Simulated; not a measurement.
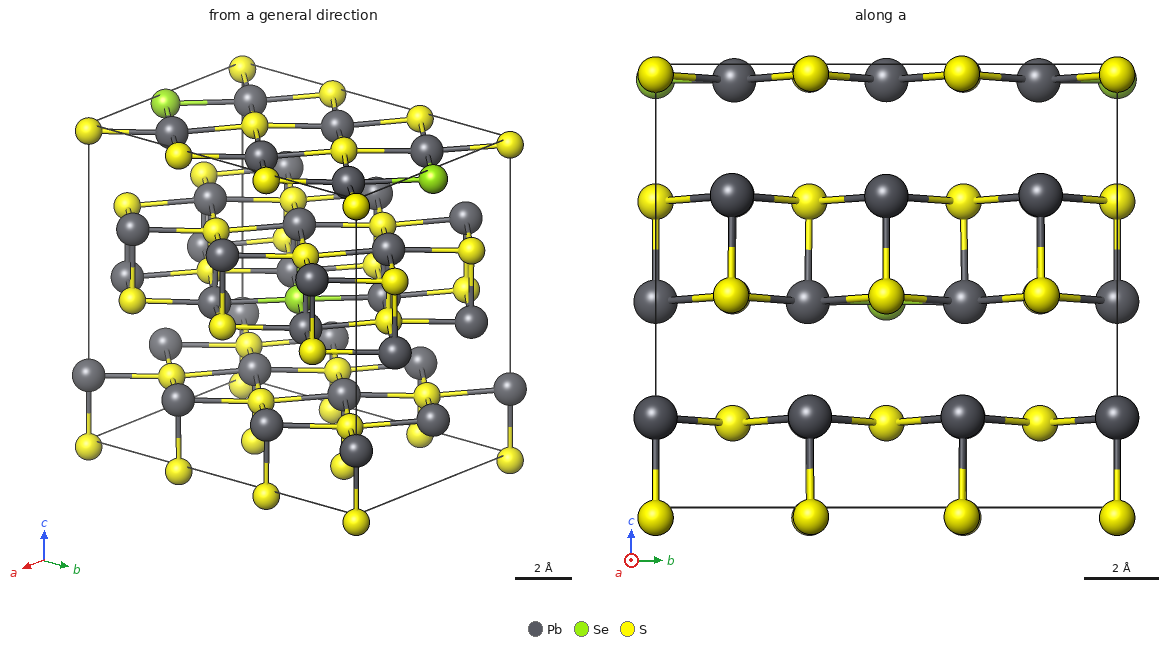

An orthographic ball-and-stick view of the structure, from a general direction and along the a axis. The frame is the conventional unit cell; atoms at its boundary are shown with their periodic copies.

Cell: a = 8.56 Å, b = 12.48 Å, c = 11.98 Å, α = 90.00°, β = 90.00°, γ = 90.00°.

Contacts drawn as bonds: Pb–S up to 3.26 Å, Pb–Se up to 3.46 Å (cut-off distances).

The composition is Pb12SeS11.

Question: Identify the Bravais lattice.

Answer: Base-centred orthorhombic.

Question: What does the coordination shell of S look like?

Answer: Each S has five Pb in a distorted square pyramidal arrangement at about 2.7 to 3.0 Å.

Question: Does the bonding give isolated units, chains, sheets or a framework?

Answer: The contacts within bonding distance build Pb12SeS11 layers parallel to (001).

It goes back to a structure listed in the Materials Project, repeated into a supercell with a point defect put in. The atoms were relaxed in a fixed cell with DFT, PBE, plane-wave PAW, scalar-relativistic.

The run behind this (24 atoms in its input) took 4.4 min (wall time) on one thread of Intel Xeon Platinum 8488C (Sapphire Rapids). Launch command: `dft run input.yaml --threads 1 --pin off --max-ram 3072MiB --backend cpu --events-out ev --progress --plain --runs-dir out`. The host was shared, and the program was a development build.
